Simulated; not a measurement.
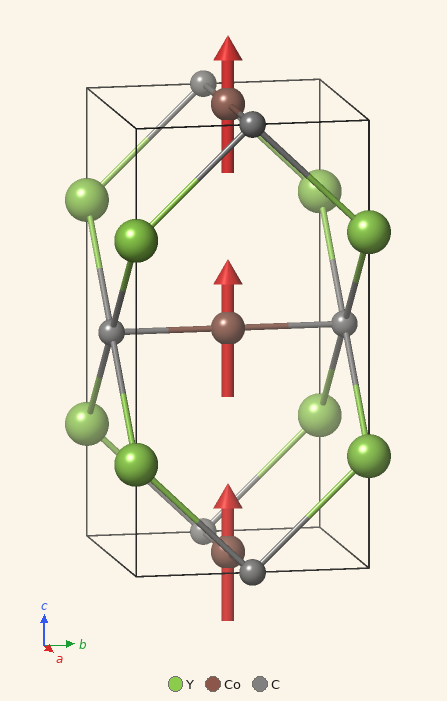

An orthographic ball-and-stick view of the structure, slightly off an axis. The parallelepiped is the simulation cell. Arrows are the site magnetic moments above 0.25 μB (those induced on non-metal atoms are left out); longer means larger, and red and blue are up and down (without spin-orbit coupling the axis itself is arbitrary).

This is the state reached for YCoC. Setup: DFT PBE, scalar-relativistic, plane waves, PAW; an energy cutoff of 420 eV, a 10×10×6 mesh of k-points, Gaussian smearing of 0.1 eV, collinear spins.

Describe the spin arrangement.

Answer. Ferromagnetic (within this cell). Site moments: 2 Co +0.4 μB. The net spin moment of the whole cell is 0.9 μB.

Its origin is a structure listed in the Materials Project. It is drawn as it came out of a relaxation with DFT PBE, scalar-relativistic, plane waves, PAW.

The PBE cell relaxation behind this (6 atoms in its input) took 3 min of wall time on one thread of Arm Neoverse V2, with a peak memory of 0.68 GiB. The host was shared, and the program was a development build.
